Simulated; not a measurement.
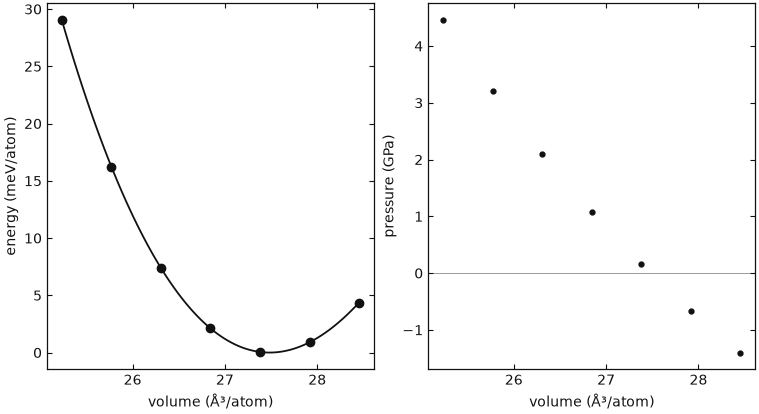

How it was computed, with an electronic-structure code: plane-wave DFT, no spin polarisation; energies at scaled volumes of the given cell, shape and fractions fixed, counted from the fit's minimum, third-order Birch-Murnaghan fit. Level: revPBE with D4.

- k mesh: 5×5×5
- occupations: Fermi–Dirac
- smearing width: 0.05 eV
- potentials: built-in PAW
- wave cutoff: 420 eV
- density cutoff: 1680 eV

Cell as given: a = 5.120 Å, b = 5.120 Å, c = 5.120 Å, α = 90.00°, β = 90.00°, γ = 90.00°; 5 atoms.

**Figure.** Energy and pressure against volume for Sr₃SnO, space group Pm-3m (No. 221).

A third-order Birch–Murnaghan fit gives V0 = 27.48 Å³/atom, B0 = 43.5 GPa and B′ = 4.2. The energy is 29.05 meV/atom at volume 25.23 Å³/atom and 4.37 meV/atom at 28.45 Å³/atom; the lowest computed point is at volume 27.38 Å³/atom (0.05 meV/atom), in a single well. The pressure falls from 4.46 GPa at volume 25.23 Å³/atom to −1.40 GPa at 28.45 Å³/atom, and changes sign near 27.49 Å³/atom.

Keep in mind: the functional was run on potentials made for another functional.

Time and hardware: the revPBE+D4 equation of state behind this (5 atoms in its input) took 13 s of wall time on 2 threads of Arm Neoverse V1. The host was shared, so the time is rough. The program was a development build.
